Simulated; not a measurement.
System: LiSi4C4 (distorted or defective cell).

```yaml
crystal:
  lattice:
    - [-4.37973, 0.00000, 0.00000]
    - [0.00000, 4.37973, 0.00000]
    - [0.00000, 0.00000, -4.37973]
  atoms:
    - { symbol: Si, position: [0.23444, 0.23444, 0.23444] }
    - { symbol: Si, position: [0.76556, 0.76556, 0.23444] }
    - { symbol: Si, position: [0.76556, 0.23444, 0.76556] }
    - { symbol: Si, position: [0.23444, 0.76556, 0.76556] }
    - { symbol: C, position: [0.50000, 0.50000, 0.00000] }
    - { symbol: C, position: [0.00000, 0.00000, 0.00000] }
    - { symbol: C, position: [0.00000, 0.50000, 0.50000] }
    - { symbol: C, position: [0.50000, 0.00000, 0.50000] }
    - { symbol: Li, position: [0.50000, 0.50000, 0.50000] }
```

Spin-polarised.

Computed with DFT PBE, scalar-relativistic, plane waves, PAW.

Q: What can the converged valence pseudo-density and electron localisation function tell about the bonding?

A: Si–C (1.78 Å): ρ at the midpoint is about 1 e/Å³; the ELF peaks at about 0.90 between the atoms.
Li–C (2.19 Å): ρ at the midpoint is about 0.37 e/Å³; the ELF peaks at about 0.75 in the valence shell of C, 0.7 Å from its nucleus, and is about 0.60 at the midpoint.
Si–C (1.94 Å): ρ at the midpoint is about 0.81 e/Å³; the ELF peaks at about 0.90 between the atoms.

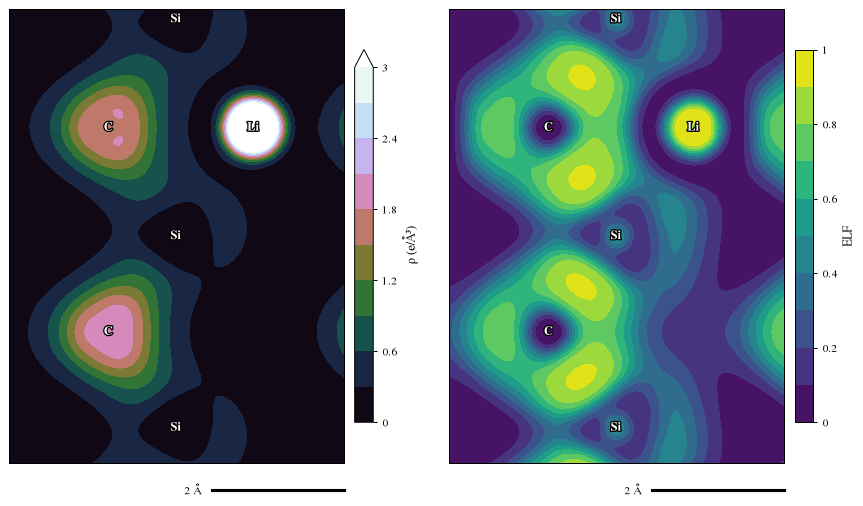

Computed valence pseudo-density and electron localisation function on the (11̄0) plane of the calculation cell, in this order. 

In a PAW calculation such maps are meaningful between the atoms, not at the nuclei.

Timing: the PBE relaxation behind this (9 atoms in its input) took 4.3 s on 4 threads of Arm Neoverse V2, with a peak memory of 0.34 GiB. The command was `dft run input.yaml --threads 4 --pin off --max-ram 8192MiB --backend cpu --events-out ev --progress --plain --runs-dir out`. The host was shared, and the program was a development build.
